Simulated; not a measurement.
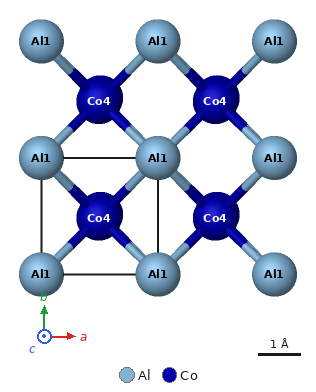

This is the input geometry for a relaxation of a crystal of AlCo (set up in P1). A ball-and-stick model of the cell of the calculation, repeated 2 × 2 × 1 with one cell outlined, seen along the c axis.

Case: a zone-boundary wave of random shape, sigma 0.02 Å; relaxed back.

All numbers below come from DFT PBEsol, scalar-relativistic, plane waves, PAW.

The input:
```yaml
crystal:
  lattice:
    - [2.8225855368, 0.0, 0.0]
    - [0.0, 2.8225855368, 0.0]
    - [0.0, 0.0, 5.6451710735]
  atoms:
    - { symbol: Al, position: [-0.0037287736, 0.0003514744, 0.0048528978] }
    - { symbol: Al, position: [0.0037287736, -0.0003514744, 0.4951471022] }
    - { symbol: Co, position: [0.5070432469, 0.515542824, 0.2486445741] }
    - { symbol: Co, position: [0.4929567531, 0.484457176, 0.7513554259] }
basis:
  ecutwfc: 420
kpoints:
  mp_grid: { grid: [12, 12, 6] }
hamiltonian:
  xc: pbesol
scf:
  occupations: { method: gaussian, width: 0.15 }
output:
  forces: true
  stress: true
  eigenvalues: true
relax:
  adjacent_minimum: "off"
  f_tol: 0.01
  max_steps: 80
  cell: { stress_tol: 0.1 }
```

Launched with:
```bash
dft run input.yaml --threads 1 --pin off --max-ram 2560MiB --backend cpu --events-out ev --progress --plain --runs-dir out
```

Where does the relaxation end?

The largest moves, 0.049 Å, are those of Co3 and Co4. Co4 goes roughly along [1 2 0]. Largest moves by element: Co 0.049 Å, Al 0.029 Å. The cell doesn't change. Some distances before and after: Al1–Co3 2.382 → 2.445 Å, Al2–Co4 2.507 → 2.445 Å, Al2–Co3 2.402 → 2.445 Å, Al1–Co4 2.487 → 2.445 Å. Within 0.06 Å the space group is C2 at the start and Pm-3m at the end; at a tighter tolerance it can be lower. Over 3 accepted moves (4 points after the start) the energy falls by 37.6 meV per cell of the calculation. Largest force component: 0.49 eV/Å at the start, 0.0002 eV/Å at the end. Pressure: 0.41 GPa at the start and 0.00 GPa at the end. At 1 point the geometry stayed and the basis and grid were re-selected for the new cell (energy shift of less than 0.05 meV per cell of the calculation at most each time). The run took 4.4 min on 1 thread of Intel(R) Xeon(R) Platinum 8259CL CPU @ 2.50GHz (Skylake/Cascade Lake) (shared host), peak memory 0.77 GiB.

Limits of the set-up: an element that often carries a moment was run without spin polarisation.
